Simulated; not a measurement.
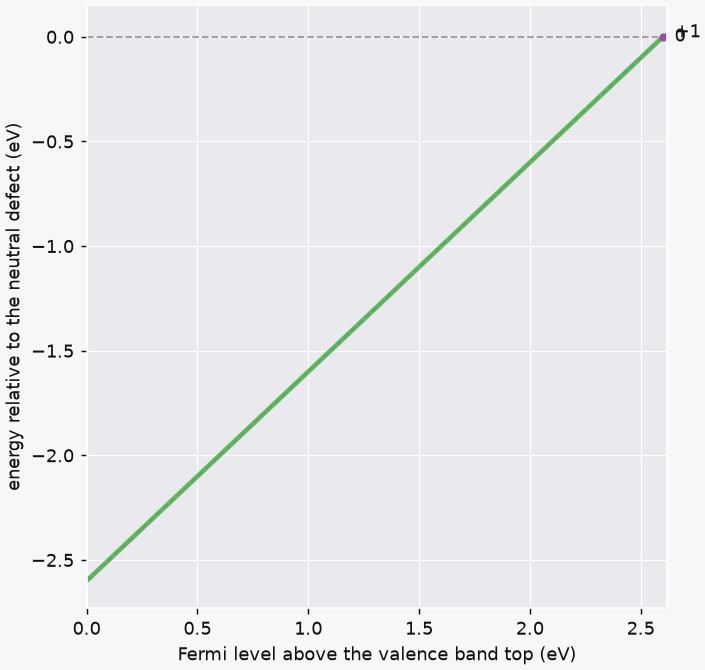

The picture above shows the energy relative to the neutral defect of each charge state against the Fermi level for interstitial (added Li) in TiO₂. The thick line follows the lowest charge state; the axis spans the host's computed gap.

The given structure:
```xyz
6
Lattice="-1.9090 1.9090 4.8876 1.9090 -1.9090 4.8876 1.9090 1.9090 -4.8876" Properties=species:S:1:pos:R:3 pbc="T T T"
Ti    0.0000    0.0000    0.0000
Ti    0.0000    1.9090    2.4438
O     0.0000    1.9090    4.4506
O     0.0000    0.0000    2.0068
O     0.0000    1.9090    0.4370
O     0.0000    0.0000    7.7684
```

Computed with an electronic-structure code: charge states of a point defect in a periodic supercell, each relaxed, energies over the elements' standard states with the Fermi level at the host's valence band top, point-charge and potential alignment terms added, no band filling term, levels over that top; plane waves with PAW datasets; energies extrapolated to zero smearing. Level: PBE+U, allowed. Hubbard U_eff: Ti d 4 eV.

- host atoms in supercell: 30
- wave cutoff: 420 eV
- k mesh: 2×2×2
- occupations: Gaussian
- smearing width: 0.01 eV
- k shift: (0.5, 0.5, 0.5) (mesh steps)
- start displacement: 0.06 Å
- defect kind: interstitial
- removed element: none
- added element: Li
- defect place: (0.25, 0.75, 0.5) (fraction of the host cell vector)
- host gap: 2.62 eV
- static dielectric xx yy zz: (42.73, 42.73, 23.03)

Question: At which Fermi levels does the stable charge change?

Answer: The stable charge changes at 2.60 eV (+1/0) above the valence band top.

Question: Which charge is stable in p-type, intrinsic and n-type conditions?

Answer: Of the charges run, the lowest is +1 at the valence band top, +1 at mid-gap and 0 at the conduction band bottom, 2.62 eV higher.

Caveats: charged cell in a neutralising background; coarse k mesh; potential alignment in doubt; random start near the defect, other minima possible; small supercell; state may not be the lowest.

Wall times: PBE+U single point (30 atoms), 7.2 s on 4 threads of Arm Neoverse V2; PBE+U relaxation (2 runs, 31 atoms), 64 s to 7.4 min each on 4 threads of Arm Neoverse V1. Launch command: `dft run input.yaml --threads 4 --pin off --max-ram 10240MiB --backend cpu --events-out ev --progress --plain --runs-dir out`. The times give a sense of scale, and aren't a controlled comparison. The machines were shared, so the times are rough. The program was a development build.
